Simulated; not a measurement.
## Geometry relaxation of Cu₂₇O₁₄ (part 1 of 4)

- system: Cu₂₇O₁₄ (defect cell, 41 atoms in the cell)
- method: DFT, PBE, plane waves, PAW, spin-polarised

The structure derives from a Materials Project entry. It belongs to a series of runs on one base structure; here: Cu vacancy (site c), charge +0, atoms relaxed at the host's cell.

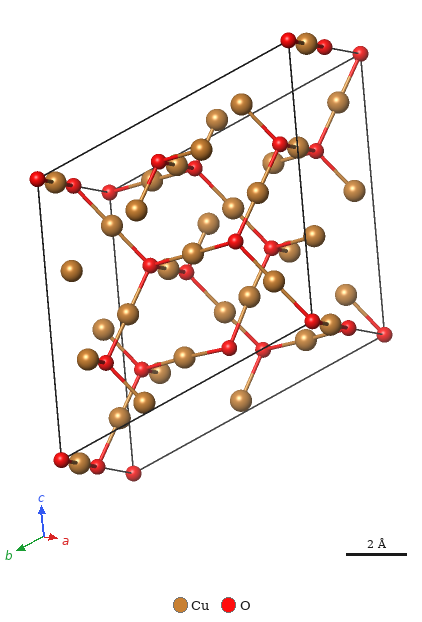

Figure 1. The input geometry (ball-and-stick view of the cell of the calculation, seen at an oblique angle). Near neighbours in the crystal (not all of them lie inside the picture): Cu has 2 O at 1.76 to 1.97 Å; O has 3 Cu at 1.76 to 1.97 Å; O has 4 Cu at 1.86 Å.

**Results in brief**

```json
{"quantity": "outcome", "value": "converged"}
{"quantity": "electrons treated", "value": "597"}
{"quantity": "free energy", "value": "−186803.8953 eV"}
{"quantity": "Fermi energy", "value": "10.053 eV"}
{"quantity": "gap on the k-point mesh", "value": "none (metallic)"}
{"quantity": "net moment of the cell", "value": "1.00 μB"}
{"quantity": "integrated absolute moment", "value": "1.09 μB"}
{"quantity": "final volume", "value": "555.86 Å³"}
{"quantity": "largest force (length of the vector) at the end", "value": "0.014 eV/Å"}
{"quantity": "hardware", "value": "4 threads of Intel Xeon @ 2.70GHz, 189 GiB of memory available, shared host"}
{"quantity": "wall time", "value": "92 s (CPU time 5.5 min)"}
{"quantity": "peak memory", "value": "1.5 GiB"}
```

**Notes**

Settings noted for this run: Cu vacancy (site c), charge +0, atoms relaxed at the host's cell. These settings are looser than, or depart from, a standard set-up, so the numbers are not reference values for this system. The k-point mesh is coarse (a preliminary or cheap run), so energies and forces are approximate.

**Input**
```yaml
crystal:
  lattice:
    - [4.2982238188, 4.2982238188, -4.2982238188]
    - [0.0, 4.2982238188, 8.5964476376]
    - [4.2982238188, -8.5964476376, 0.0]
  atoms:
    - { symbol: Cu, position: [0.3928571429, 0.5714285714, 0.8571428571] }
    - { symbol: Cu, position: [0.25, 1.0, 0.0] }
    - { symbol: Cu, position: [0.6785714286, 0.7142857143, 0.5714285714] }
    - { symbol: Cu, position: [0.5357142857, 0.1428571429, 0.7142857143] }
    - { symbol: Cu, position: [0.9642857143, 0.8571428571, 0.2857142857] }
    - { symbol: Cu, position: [0.8214285714, 0.2857142857, 0.4285714286] }
    - { symbol: Cu, position: [0.4642857143, 0.3571428571, 0.2857142857] }
    - { symbol: Cu, position: [0.75, 0.5, 0.0] }
    - { symbol: Cu, position: [0.6071428571, 0.9285714286, 0.1428571429] }
    - { symbol: Cu, position: [0.0357142857, 0.6428571429, 0.7142857143] }
    - { symbol: Cu, position: [0.8928571429, 0.0714285714, 0.8571428571] }
    - { symbol: Cu, position: [0.3214285714, 0.7857142857, 0.4285714286] }
    - { symbol: Cu, position: [0.1785714286, 0.2142857143, 0.5714285714] }
    - { symbol: Cu, position: [0.3214285714, 0.2857142857, 0.9285714286] }
    - { symbol: Cu, position: [0.6071428571, 0.4285714286, 0.6428571429] }
    - { symbol: Cu, position: [0.4642857143, 0.8571428571, 0.7857142857] }
    - { symbol: Cu, position: [0.8928571429, 0.5714285714, 0.3571428571] }
    - { symbol: Cu, position: [0.75, 1.0, 0.5] }
    - { symbol: Cu, position: [0.1785714286, 0.7142857143, 0.0714285714] }
    - { symbol: Cu, position: [0.0357142857, 0.1428571429, 0.2142857143] }
    - { symbol: Cu, position: [0.5357142857, 0.6428571429, 0.2142857143] }
    - { symbol: Cu, position: [0.8214285714, 0.7857142857, 0.9285714286] }
    - { symbol: Cu, position: [0.6785714286, 0.2142857143, 0.0714285714] }
    - { symbol: Cu, position: [0.1071428571, 0.9285714286, 0.6428571429] }
    - { symbol: Cu, position: [0.9642857143, 0.3571428571, 0.7857142857] }
    - { symbol: Cu, position: [0.3928571429, 0.0714285714, 0.3571428571] }
    - { symbol: Cu, position: [0.25, 0.5, 0.5] }
    - { symbol: O, position: [0.3365824465, 0.4160603155, 0.1263792046], spin: 0.5 }
    - { symbol: O, position: [0.6428571429, 0.5714285714, 0.8571428571] }
    - { symbol: O, position: [0.5, 1.0, 1.0] }
    - { symbol: O, position: [0.9285714286, 0.7142857143, 0.5714285714] }
    - { symbol: O, position: [0.7857142857, 0.1428571429, 0.7142857143] }
    - { symbol: O, position: [0.2142857143, 0.8571428571, 0.2857142857] }
    - { symbol: O, position: [0.0714285714, 0.2857142857, 0.4285714286] }
    - { symbol: O, position: [0.7142857143, 0.8571428571, 0.2857142857] }
    - { symbol: O, position: [0.0, 0.0, 0.0] }
    - { symbol: O, position: [0.8709231103, 0.4320794712, 0.1534979736], spin: 0.5 }
    - { symbol: O, position: [0.2857142857, 0.1428571429, 0.7142857143] }
    - { symbol: O, position: [0.1428571429, 0.5714285714, 0.8571428571] }
    - { symbol: O, position: [0.5714285714, 0.2857142857, 0.4285714286] }
    - { symbol: O, position: [0.4285714286, 0.7142857143, 0.5714285714] }
  host:
    lattice:
      - [4.2982238188, 0.0, 0.0]
      - [0.0, 4.2982238188, 0.0]
      - [0.0, 0.0, 4.2982238188]
    atoms:
      - { symbol: Cu, position: [0.25, 0.25, 0.75] }
      - { symbol: Cu, position: [0.75, 0.25, 0.25] }
      - { symbol: Cu, position: [0.25, 0.75, 0.25] }
      - { symbol: Cu, position: [0.75, 0.75, 0.75] }
      - { symbol: O, position: [0.5, 0.5, 0.5] }
      - { symbol: O, position: [0.0, 0.0, 0.0] }
basis:
  ecutwfc: 420
  xc_grid: 2
kpoints:
  mp_grid: { grid: [1, 1, 1], shift: [0.0, 0.0, 0.0] }
hamiltonian:
  xc: pbe
scf:
  occupations: { method: gaussian, width: 0.02 }
output:
  forces: true
  stress: false
  eigenvalues: true
  populations: true
  charged_corrections:
    defect_position: [0.10714286, 0.42857143, 0.14285714]
    epsilon: [[9.7515, 0.0, 0.0], [0.0, 9.7515, 0.0], [0.0, 0.0, 9.7515]]
magnetization:
  spin_polarized: true
relax:
  adjacent_minimum: "off"
  f_tol: 0.025
  max_steps: 45
```

Launched with:
```bash
dft run input.yaml --threads 4 --pin off --max-ram 8192MiB --backend cpu --events-out ev --progress --plain --runs-dir out
```

**The program's output**
```
Engine: dft, x86_64-unknown-linux-gnu
Pseudopotentials: kind: paw
Pseudopotential: Cu, paw, valence charge 19, recommended cutoff 420 eV (normal), Cu.paw
Pseudopotential: O, paw, valence charge 6, recommended cutoff 420 eV (normal), O.paw
Functional definition: PBE
  parameter kappa = 0.804
  parameter beta = 0.06672455060314922
  exchange = pbe_x(kappa = kappa, mu = beta*pi^2/3)
  correlation = pbe_c(beta = beta)
Crystal: 41 atoms, lattice volume = 555.860 Å³
Basis set: ecut = 420 eV, 10839 PW (Γ), exchange–correlation on 100×144×144 points (8 copies of the dense FFT grid, shifted against one another)
Bands: 359, of which v1, the nominal top of the filled ones, is band 299 counted from 1 (298 counted from 0)
Symmetry: 1 space group operations
Space group: P1 (ITA 1), of the structure as read, at distance tolerance 8.2e-5 Å
Magnetic group: BNS 1.1 (UNI 1), of the structure as read, at distance tolerance 8.2e-5 Å
k-points: 1
Non-local potential: Cu, projectors of the file, l = 0: 3, l = 1: 2, l = 2: 3, l = 3: 1
Non-local potential: O, projectors of the file, l = 0: 2, l = 1: 2, l = 2: 1
PAW form: soft (Blöchl's): semilocal exchange-correlation on the pseudo side does not see the compensation charge
PAW one-centre angular grid: Cu, 590 points (default); XC on 64 Gauss nodes
PAW one-centre angular grid: O, 110 points (default); XC on 64 Gauss nodes
Initial density: superposition of atomic densities (chi_scale 0.1, normalization cell, long waves kept (reshape's long-wave potential 0.21 eV rms))
Starting moments: Σ|m| = 1 μB on 2 of 41 sites
Initial wavefunctions: pseudopotential atomic-orbital guess
Functional: x = pbe(κ = 0.804, μ = 0.2195149727645171), c = pbe(β = 0.06672455060314922)
iter 1 solved again at ethr=2.16e-3 eV; its pass at ethr=3.10e-3 eV (dr2=1.29e1 eV) is discarded
SCF iter   1: F=—  HF=-186803.709823 eV  |F-HF|=—  |Δ(HF+E_count)|=         —  Δρ=3.39e-2 (↑3.39e-2 ↓3.36e-2)  dr2=1.30e1  dr2_m=2.54e-1  M=0.895 μB ∫|m|=1.017 μB  β_m=0.30  ethr=2.16e-3  ⟨swp⟩=2.0  Hψ=3096  notcnv=0
preconditioner: auto → Kerker (q_TF=auto, 2.761 Å⁻¹)  [metal: Δε(μ)=0.017 eV  Ē_g=9.655 eV  σ=0.020 eV  W_gap=0.46  n_scr=194 (ndim 8)  ℏωp=30.7 eV  f_vac=0.030  D(μ)=54.25/eV (n_scr^D=674)]
spin=Collinear: Kerker preconditioning applied to the charge; magnetization (m = ρ↑ − ρ↓) channel mixes plain (no charge-response kernel on spin).
SCF iter   2: F=—  HF=-186803.109010 eV  |F-HF|=—  |Δ(HF+E_count)|=   6.01e-1  Δρ=2.10e-2 (↑2.01e-2 ↓2.10e-2)  dr2=4.14e0  dr2_m=1.65e-1  M=0.945 μB ∫|m|=1.052 μB  β_m=0.30  ethr=2.16e-3  ⟨swp⟩=2.0  Hψ=1117  notcnv=0
SCF iter   3: F=—  HF=-186803.593155 eV  |F-HF|=—  |Δ(HF+E_count)|=   4.84e-1  Δρ=1.33e-2 (↑1.01e-2 ↓1.33e-2)  dr2=1.70e0  dr2_m=1.07e-1  M=0.942 μB ∫|m|=1.050 μB  β_m=0.30  ethr=6.94e-4  ⟨swp⟩=2.0  Hψ=1138  notcnv=0  defer=102
SCF iter   4: F=—  HF=-186803.641194 eV  |F-HF|=—  |Δ(HF+E_count)|=   4.80e-2  Δρ=8.17e-3 (↑5.74e-3 ↓8.17e-3)  dr2=6.75e-1  dr2_m=6.39e-2  M=0.984 μB ∫|m|=1.077 μB  β_m=0.30  ethr=2.85e-4  ⟨swp⟩=2.0  Hψ=851  notcnv=0  defer=102
SCF iter   5: F=—  HF=-186803.450515 eV  |F-HF|=—  |Δ(HF+E_count)|=   1.91e-1  Δρ=4.74e-3 (↑4.74e-3 ↓4.01e-3)  dr2=1.75e-1  dr2_m=3.80e-2  M=0.989 μB ∫|m|=1.074 μB  β_m=0.30  ethr=1.13e-4  ⟨swp⟩=2.0  Hψ=1010  notcnv=0  defer=102
SCF iter   6: F=—  HF=-186803.479451 eV  |F-HF|=—  |Δ(HF+E_count)|=   2.89e-2  Δρ=3.37e-3 (↑3.37e-3 ↓2.58e-3)  dr2=9.42e-2  dr2_m=2.33e-2  M=0.997 μB ∫|m|=1.081 μB  β_m=0.30  ethr=2.93e-5  ⟨swp⟩=2.5  Hψ=1163  notcnv=0  defer=102
SCF iter   7: F=—  HF=-186803.527074 eV  |F-HF|=—  |Δ(HF+E_count)|=   4.76e-2  Δρ=2.13e-3 (↑2.13e-3 ↓1.87e-3)  dr2=6.45e-2  dr2_m=1.40e-2  M=0.998 μB ∫|m|=1.080 μB  β_m=0.30  ethr=1.58e-5  ⟨swp⟩=2.0  Hψ=942  notcnv=0  defer=102
SCF iter   8: F=—  HF=-186803.539644 eV  |F-HF|=—  |Δ(HF+E_count)|=   1.26e-2  Δρ=1.85e-3 (↑1.85e-3 ↓1.53e-3)  dr2=3.59e-2  dr2_m=8.60e-3  M=0.999 μB ∫|m|=1.081 μB  β_m=0.30  ethr=1.08e-5  ⟨swp⟩=2.0  Hψ=988  notcnv=0  defer=102
Mixer restart at iter 8: flushing history
spin-set hold released at iteration 8 (site moments contracting): the magnetisation degrees of freedom join the quasi-Newton model from the next iteration; the mixer history was flushed
SCF iter   9: F=—  HF=-186803.537093 eV  |F-HF|=—  |Δ(HF+E_count)|=   2.55e-3  Δρ=1.31e-3 (↑1.31e-3 ↓1.07e-3)  dr2=2.29e-2  dr2_m=5.23e-3  M=0.999 μB ∫|m|=1.080 μB  β_m=0.49  ethr=6.01e-6  ⟨swp⟩=2.0  Hψ=860  notcnv=0  defer=102
SCF iter  10: F=—  HF=-186803.536850 eV  |F-HF|=—  |Δ(HF+E_count)|=   2.43e-4  Δρ=1.18e-3 (↑9.77e-4 ↓1.18e-3)  dr2=2.20e-2  dr2_m=2.10e-3  M=0.999 μB ∫|m|=1.083 μB  β_m=0.52  ethr=3.83e-6  ⟨swp⟩=2.0  Hψ=952  notcnv=0  defer=102
SCF iter  11: F=—  HF=-186803.536173 eV  |F-HF|=—  |Δ(HF+E_count)|=   6.77e-4  Δρ=5.84e-4 (↑4.18e-4 ↓5.84e-4)  dr2=9.08e-3  dr2_m=2.19e-4  M=0.999 μB ∫|m|=1.083 μB  β_m=0.60  ethr=3.69e-6  ⟨swp⟩=2.0  Hψ=954  notcnv=0  defer=102
SCF iter  12: F=—  HF=-186803.537631 eV  |F-HF|=—  |Δ(HF+E_count)|=   1.46e-3  Δρ=8.91e-4 (↑6.35e-4 ↓8.91e-4)  dr2=1.34e-2  dr2_m=1.81e-4  M=0.999 μB ∫|m|=1.085 μB  β_m=0.60  ethr=1.52e-6  ⟨swp⟩=2.0  Hψ=1255  notcnv=0  defer=102
SCF iter  13: F=—  HF=-186803.536481 eV  |F-HF|=—  |Δ(HF+E_count)|=   1.15e-3  Δρ=3.47e-4 (↑3.04e-4 ↓3.47e-4)  dr2=3.61e-3  dr2_m=1.33e-5  M=0.999 μB ∫|m|=1.087 μB  β_m=0.51  ethr=1.52e-6  ⟨swp⟩=2.0  Hψ=1002  notcnv=0  defer=102
SCF iter  14: F=—  HF=-186803.536078 eV  |F-HF|=—  |Δ(HF+E_count)|=   4.03e-4  Δρ=3.04e-4 (↑2.08e-4 ↓3.04e-4)  dr2=1.62e-3  dr2_m=3.99e-5  M=0.998 μB ∫|m|=1.085 μB  β_m=0.58  ethr=6.04e-7  ⟨swp⟩=2.0  Hψ=954  notcnv=0  defer=102
SCF iter  15: F=—  HF=-186803.536201 eV  |F-HF|=—  |Δ(HF+E_count)|=   1.24e-4  Δρ=2.30e-4 (↑2.05e-4 ↓2.30e-4)  dr2=1.10e-3  dr2_m=1.72e-5  M=0.999 μB ∫|m|=1.086 μB  β_m=0.58  ethr=2.72e-7  ⟨swp⟩=2.0  Hψ=967  notcnv=0  defer=102
SCF iter  16: F=—  HF=-186803.536174 eV  |F-HF|=—  |Δ(HF+E_count)|=   2.70e-5  Δρ=1.41e-4 (↑1.41e-4 ↓1.23e-4)  dr2=3.56e-4  dr2_m=1.70e-5  M=0.999 μB ∫|m|=1.085 μB  β_m=0.51  ethr=1.85e-7  ⟨swp⟩=2.0  Hψ=970  notcnv=0  defer=102
SCF iter  17: F=—  HF=-186803.536132 eV  |F-HF|=—  |Δ(HF+E_count)|=   4.26e-5  Δρ=8.49e-5 (↑6.90e-5 ↓8.49e-5)  dr2=1.35e-4  dr2_m=5.92e-6  M=0.999 μB ∫|m|=1.085 μB  β_m=0.48  ethr=5.96e-8  ⟨swp⟩=2.0  Hψ=974  notcnv=0  defer=102
SCF iter  18: F=—  HF=-186803.536131 eV  |F-HF|=—  |Δ(HF+E_count)|=   8.59e-7  Δρ=7.81e-5 (↑5.71e-5 ↓7.81e-5)  dr2=8.10e-5  dr2_m=5.23e-6  M=0.999 μB ∫|m|=1.085 μB  β_m=0.46  ethr=2.27e-8  ⟨swp⟩=2.0  Hψ=1139  notcnv=0  defer=102
SCF iter  19: F=—  HF=-186803.536133 eV  |F-HF|=—  |Δ(HF+E_count)|=   1.85e-6  Δρ=4.06e-5 (↑4.06e-5 ↓3.21e-5)  dr2=3.16e-5  dr2_m=2.15e-6  M=0.999 μB ∫|m|=1.085 μB  β_m=0.51  ethr=1.36e-8  ⟨swp⟩=2.0  Hψ=895  notcnv=0  defer=102
SCF iter  20: F=—  HF=-186803.536137 eV  |F-HF|=—  |Δ(HF+E_count)|=   4.12e-6  Δρ=3.85e-5 (↑3.50e-5 ↓3.85e-5)  dr2=2.29e-5  dr2_m=5.83e-7  M=0.999 μB ∫|m|=1.084 μB  β_m=0.42  ethr=2.62e-9  ⟨swp⟩=9.0  Hψ=2774  notcnv=0
SCF iter  21: F=-186803.536129 eV  HF=-186803.536134 eV  |F-HF|=4.70e-6  |Δ(HF+E_count)|=   2.81e-6  Δρ=1.72e-5 (↑1.34e-5 ↓1.72e-5)  dr2=7.73e-6  dr2_m=1.35e-7  M=0.999 μB ∫|m|=1.084 μB  ethr=2.62e-9  ⟨swp⟩=3.0  Hψ=2098  notcnv=0
SCF 1 converged in 21 iterations: F = -186803.536129 eV  dr2 = 7.73e-6
  greatest PAW one-centre occupation: 1.000 electrons in one spin orbital (limit 2), on the Cu atom at site 1 (counted from 0), in its partial waves of l = 0
relax step   1: F+E_penalty+E_count = -186803.53612939 eV  Δ(F+E_penalty+E_count) = +0.000e0 eV  max|allowed force component| = 1.929e0 eV/Å  Δτ_max = 0.0000 Å  (21 SCF iters, dr2 threshold 1.56e-5 eV, accepted)
Initial density: handed on by an earlier stage of this run
Starting moments: Σ|m| = 1 μB on 2 of 41 sites; this step starts from the density that it was given
Initial wavefunctions: those handed on with the density
iter 1 solved again at ethr=7.26e-6 eV; its pass at ethr=3.10e-3 eV (dr2=4.33e-2 eV) is discarded
SCF iter   1: F=—  HF=-186803.733357 eV  |F-HF|=—  |Δ(HF+E_count)|=         —  Δρ=2.21e-3 (↑1.83e-3 ↓2.21e-3)  dr2=4.30e-2  dr2_m=2.18e-3  M=0.999 μB ∫|m|=1.087 μB  β_m=0.30  ethr=7.26e-6  ⟨swp⟩=2.0  Hψ=2062  notcnv=0  defer=102
preconditioner: auto → Kerker (q_TF=auto, 2.761 Å⁻¹)  [metal: Δε(μ)=0.003 eV  Ē_g=9.770 eV  σ=0.020 eV  W_gap=0.08  n_scr=194 (ndim 8)  ℏωp=30.7 eV  f_vac=0.048  D(μ)=57.77/eV (n_scr^D=746)]
spin=Collinear: Kerker preconditioning applied to the charge; magnetization (m = ρ↑ − ρ↓) channel mixes plain (no charge-response kernel on spin).
SCF iter   2: F=—  HF=-186803.731701 eV  |F-HF|=—  |Δ(HF+E_count)|=   1.66e-3  Δρ=1.15e-3 (↑1.14e-3 ↓1.15e-3)  dr2=8.14e-3  dr2_m=8.44e-4  M=0.999 μB ∫|m|=1.085 μB  β_m=0.29  ethr=7.20e-6  ⟨swp⟩=2.0  Hψ=950  notcnv=0  defer=102
SCF iter   3: F=—  HF=-186803.731282 eV  |F-HF|=—  |Δ(HF+E_count)|=   4.18e-4  Δρ=9.24e-4 (↑8.61e-4 ↓9.24e-4)  dr2=6.68e-3  dr2_m=5.62e-4  M=0.999 μB ∫|m|=1.085 μB  β_m=0.37  ethr=1.36e-6  ⟨swp⟩=2.0  Hψ=1157  notcnv=0  defer=102
SCF iter   4: F=—  HF=-186803.731650 eV  |F-HF|=—  |Δ(HF+E_count)|=   3.68e-4  Δρ=3.86e-4 (↑3.44e-4 ↓3.86e-4)  dr2=2.04e-3  dr2_m=6.15e-5  M=0.999 μB ∫|m|=1.085 μB  β_m=0.33  ethr=1.12e-6  ⟨swp⟩=2.0  Hψ=972  notcnv=0  defer=102
SCF iter   5: F=—  HF=-186803.731563 eV  |F-HF|=—  |Δ(HF+E_count)|=   8.69e-5  Δρ=1.54e-4 (↑1.31e-4 ↓1.54e-4)  dr2=4.88e-4  dr2_m=1.11e-5  M=0.999 μB ∫|m|=1.084 μB  β_m=0.42  ethr=3.42e-7  ⟨swp⟩=2.0  Hψ=891  notcnv=0  defer=102
SCF iter   6: F=—  HF=-186803.731591 eV  |F-HF|=—  |Δ(HF+E_count)|=   2.84e-5  Δρ=1.31e-4 (↑8.56e-5 ↓1.31e-4)  dr2=3.02e-4  dr2_m=5.08e-6  M=0.999 μB ∫|m|=1.084 μB  β_m=0.58  ethr=8.17e-8  ⟨swp⟩=2.0  Hψ=933  notcnv=0  defer=102
SCF iter   7: F=—  HF=-186803.731615 eV  |F-HF|=—  |Δ(HF+E_count)|=   2.33e-5  Δρ=1.58e-4 (↑1.27e-4 ↓1.58e-4)  dr2=3.76e-4  dr2_m=2.25e-6  M=0.998 μB ∫|m|=1.083 μB  β_m=0.45  ethr=5.05e-8  ⟨swp⟩=2.0  Hψ=1179  notcnv=0  defer=102
SCF iter   8: F=-186803.731529 eV  HF=-186803.731559 eV  |F-HF|=2.97e-5  |Δ(HF+E_count)|=   5.55e-5  Δρ=3.90e-5 (↑3.27e-5 ↓3.90e-5)  dr2=4.81e-5  dr2_m=3.37e-7  M=0.999 μB ∫|m|=1.084 μB  ethr=1.68e-8  ⟨swp⟩=8.0  Hψ=2691  notcnv=0
SCF 2 converged in 8 iterations: F = -186803.731529 eV  dr2 = 4.81e-5
[... from here on the iterations of each SCF are left out, up to the last one ...]
relax step   2: F+E_penalty+E_count = -186803.73152948 eV  Δ(F+E_penalty+E_count) = -1.954e-1 eV  max|allowed force component| = 1.391e0 eV/Å  Δτ_max = 0.0385 Å  (8 SCF iters, dr2 threshold 1.00e-4 eV, accepted)
preconditioner: auto → Resta (q_TF=auto, 2.761 Å⁻¹)  ε∞=10.9  [insulator: Δε(μ)=0.023 eV  Ē_g=9.767 eV  σ=0.020 eV  W_gap=0.58  n_scr=194 (ndim 8)  ℏωp=30.7 eV  f_vac=0.049  D(μ)=40.78/eV (n_scr^D=458)  ε∞_Penn≈10.9]
spin=Collinear: Resta preconditioning applied to the charge; magnetization (m = ρ↑ − ρ↓) channel mixes plain (no charge-response kernel on spin).
preconditioner: auto → Kerker (q_TF=auto, 2.761 Å⁻¹)  [metal: Δε(μ)=0.009 eV  Ē_g=9.769 eV  σ=0.020 eV  W_gap=0.24  n_scr=194 (ndim 8)  ℏωp=30.7 eV  f_vac=0.050  D(μ)=58.28/eV (n_scr^D=782)]
spin=Collinear: Kerker preconditioning applied to the charge; magnetization (m = ρ↑ − ρ↓) channel mixes plain (no charge-response kernel on spin).
SCF 3 converged in 12 iterations: F = -186803.876792 eV  dr2 = 2.08e-5
relax step   3: F+E_penalty+E_count = -186803.87679216 eV  Δ(F+E_penalty+E_count) = -1.453e-1 eV  max|allowed force component| = 4.291e-1 eV/Å  Δτ_max = 0.0978 Å  (12 SCF iters, dr2 threshold 1.00e-4 eV, accepted)
preconditioner: auto → Kerker (q_TF=auto, 2.761 Å⁻¹)  [metal: Δε(μ)=0.003 eV  Ē_g=9.767 eV  σ=0.020 eV  W_gap=0.07  n_scr=194 (ndim 8)  ℏωp=30.7 eV  f_vac=0.050  D(μ)=59.32/eV (n_scr^D=842)]
spin=Collinear: Kerker preconditioning applied to the charge; magnetization (m = ρ↑ − ρ↓) channel mixes plain (no charge-response kernel on spin).
SCF 4 converged in 11 iterations: F = -186803.895258 eV  dr2 = 7.90e-6
relax step   4: F+E_penalty+E_count = -186803.89525785 eV  Δ(F+E_penalty+E_count) = -1.847e-2 eV  max|allowed force component| = 1.035e-2 eV/Å  Δτ_max = 0.0331 Å  (11 SCF iters, dr2 threshold 1.75e-5 eV, accepted)
iter 1 solved again at ethr=1.32e-9 eV; its pass at ethr=3.10e-3 eV (dr2=7.90e-6 eV) is discarded
```
